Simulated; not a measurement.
Input

```
crystal:
  lattice:
    - [7.396257188, 0.0, 0.0]
    - [-3.698128594, 6.4053466177, 0.0]
    - [0.0, 0.0, 3.94068251]
  atoms:
    - { symbol: Lu, position: [0.40378564, 0.40378564, 0.5] }
    - { symbol: Lu, position: [0.59621436, 0.0, 0.5] }
    - { symbol: Lu, position: [0.0, 0.59621436, 0.5] }
    - { symbol: Sn, position: [0.73837213, 0.73837213, 0.0] }
    - { symbol: Sn, position: [0.26162787, 0.0, 0.0] }
    - { symbol: Sn, position: [0.0, 0.26162787, 0.0] }
    - { symbol: Pt, position: [0.66666667, 0.33333333, 0.0] }
    - { symbol: Pt, position: [0.33333333, 0.66666667, 0.0] }
    - { symbol: Pt, position: [0.0, 0.0, 0.5] }
basis:
  ecutwfc: 420
  fft_grid_basis: typed
kpoints:
  mp_grid: { grid: [6, 6, 8] }
hamiltonian:
  xc: pbe
  pseudopotentials: { kind: paw }
scf:
  occupations: { method: gaussian, width: 0.05 }
output:
  forces: true
  stress: true
  eigenvalues: true
  bader: true
  write_density: true
  volumetric_format: npy
  elf: true
```

Command:

```sh
dft run input.yaml --threads 2 --pin off --max-ram 4096MiB --backend cpu --events-out ev --progress --plain --runs-dir out
```

The picture shows the conventional cell (a = 7.40 Å, b = 7.40 Å, c = 3.94 Å, α = 90.00°, β = 90.00°, γ = 120.00°).

Space group P-62m; the calculation finds a residual pressure of about 3 GPa at this fixed cell. The cell comes from a database of computed structures, not from a measurement.

Computed with DFT PBE, scalar-relativistic, plane waves, PAW.

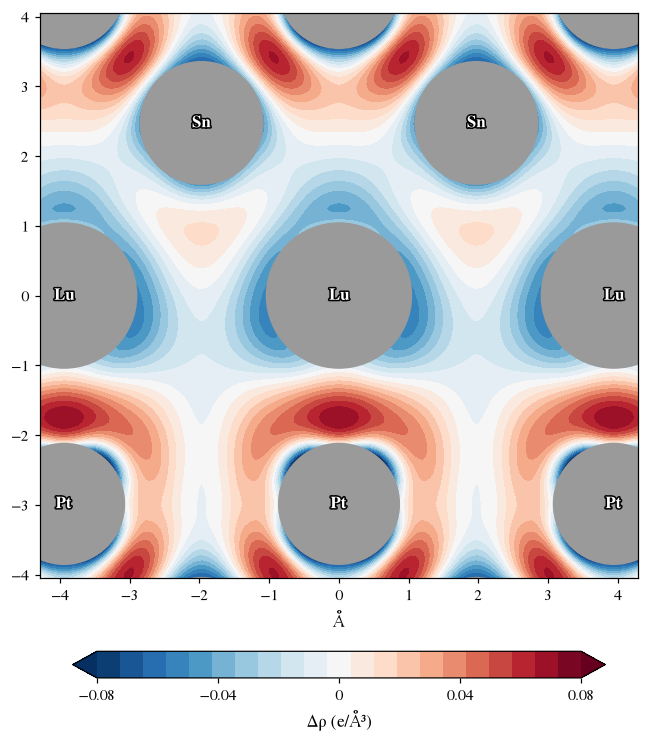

LuSnPt. Deformation density (self-consistent density less superposed neutral spherical atoms): a map on the (11̄0) plane of the conventional cell, with grey discs over the atomic cores. Cores are masked to 1.0 Å (Lu), 0.9 Å (Sn) and 0.9 Å (Pt).

Core electrons are frozen (PAW), so the fields are smoothed inside the atomic spheres.

### What does the deformation density say about the bonding?

Pt–Sn (2.76 Å): Δρ is +0.07 e/Å³ at the midpoint. Lu–Pt (2.99 Å): Δρ is +0.05 e/Å³ at the midpoint. Lu–Sn (3.16 Å): Δρ is −0.008 e/Å³ at the midpoint. Sn–Sn (3.35 Å): Δρ is about zero at the midpoint (this contact isn't in the plane drawn). Over the whole cell, outside the masked cores, the largest gain, 0.07 e/Å³, lies 1.3 Å from a platinum nucleus and 1.7 Å from a lutetium one, and the largest loss lies at the edge of the masked core of Pt. The rearranged charge, half the integral of |Δρ|, is about 0.28 e an atom. Bader charges: Lu +1.62, Sn +0.12 and Pt −1.81 to −1.58 e. Among metals such charges hang on how the charge between the atoms is shared out.

The run took 2.5 min on 2 threads of Arm Neoverse N1, with other jobs on the host, peak memory 0.8 GiB.
